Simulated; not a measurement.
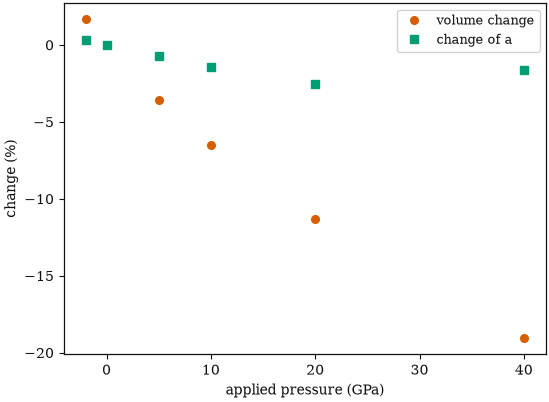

Plotted: volume change and change of a against applied pressure for MnAl, space group P4/mmm (No. 123).

Cell as given: a = 2.752 Å, b = 2.752 Å, c = 3.489 Å, α = 90.00°, β = 90.00°, γ = 90.00°; 2 atoms.

Computed with an electronic-structure code: volume, enthalpy and cell of a crystal along a series of hydrostatic pressures at zero temperature, keeping its symmetry; changes are against the given cell; the k mesh follows the cell and the gap; plane waves with PAW datasets, Γ-centred k mesh. Level: PBE, collinear spin. The state reached is ferromagnetic.

| setting | value |
| --- | --- |
| wave cutoff | 420 eV |
| occupations | Gaussian |
| k mesh at zero pressure | 16×16×12 |
| smearing width at zero pressure | 0.1 eV |

The change of b equals the change of a.

The point at applied pressure 2 GPa is left out of the plot. What does the calculation give there?

| applied pressure (GPa) | volume change (%) | change of a (%) |
| --- | --- | --- |
| 2 | −1.54 | −0.30 |

Timing: 7 timed runs behind this (inputs of 2 atoms) took 37 s to 2.3 min of wall time each (median 40 s), on one thread (processor not recorded). For example: PBE cell relaxation, 2.3 min. The program was a development build.
